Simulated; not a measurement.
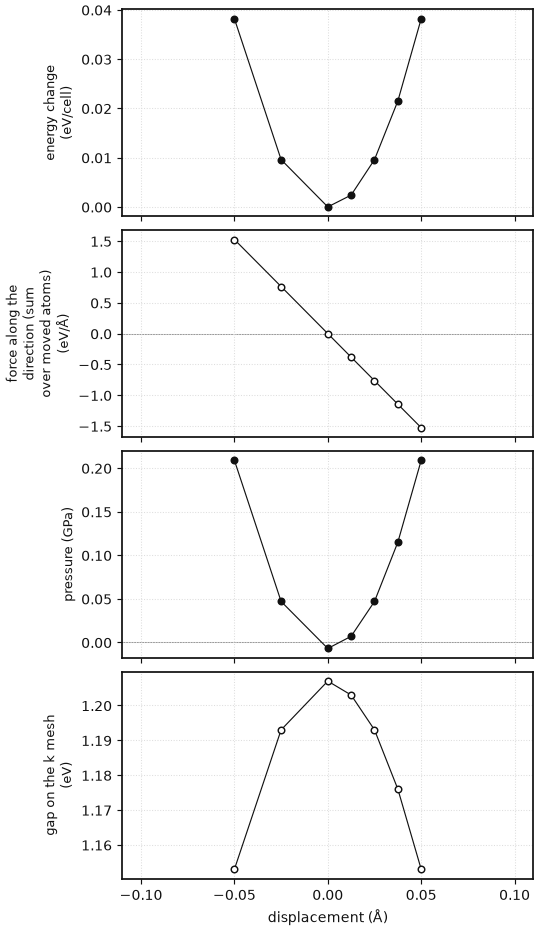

Plotted: energy change, force along the direction (sum over moved atoms), pressure and gap on the k mesh against displacement for MoS₂, space group P-6m2 (No. 187).

Starting cell:
```xyz
3
Lattice="3.1497 0.0000 0.0000 -1.5749 2.7277 0.0000 0.0000 0.0000 6.6475" Properties=species:S:1:pos:R:3 pbc="T T T"
Mo    0.0000    0.0000    0.0000
S     0.0000    1.8185    1.5666
S     0.0000    1.8185    5.0809
```

Calculation: all atoms of one element of a crystal moved along a line, all else fixed, by plane-wave density functional theory with PAW datasets, free energies less that of the undisturbed cell, pressure positive in compression; scalar-relativistic. Level: PBE with D3(BJ), no spin polarisation.

- wave cutoff: 420 eV
- k mesh: 12×12×4
- occupations: Gaussian
- smearing width: 0.05 eV
- k shift: (0, 0, 0) (mesh steps)
- start: relaxed
- moved element: S
- direction: (0, 0, 1) (Cartesian unit vector)

The points at displacement −0.075, −0.025, 0.05 and 0.1 follow from computed ones by symmetry.

The points at displacement −0.1000 Å, −0.0750 Å, 0.0625 Å, 0.0750 Å, 0.0875 Å and 0.1000 Å are left out of the plot. What values does the calculation give there?

```
displacement (Å)  energy change (eV/cell)  force along the direction (sum over moved atoms) (eV/Å)  pressure (GPa)  gap on the k mesh (eV)
         -0.1000                   0.1524                                                     3.04           0.853                   1.003
         -0.0750                   0.0858                                                     2.29           0.478                   1.089
          0.0625                   0.0596                                                    -1.91           0.330                   1.124
          0.0750                   0.0858                                                    -2.29           0.478                   1.089
          0.0875                   0.1168                                                    -2.66           0.652                   1.049
          0.1000                   0.1524                                                    -3.04           0.853                   1.003
```

Run times: 9 of the runs behind this (PBE+D3(BJ) single point; inputs of 3 atoms) took 1.4 to 2.3 s of wall time each (median 1.7 s), on one thread of AMD EPYC 9R45 (Zen 5). Launch command: `dft run input.yaml --threads 1 --pin off --max-ram 2560MiB --backend cpu --events-out ev --progress --plain --runs-dir out`. The hosts were shared, so the times are rough. The program was a development build.
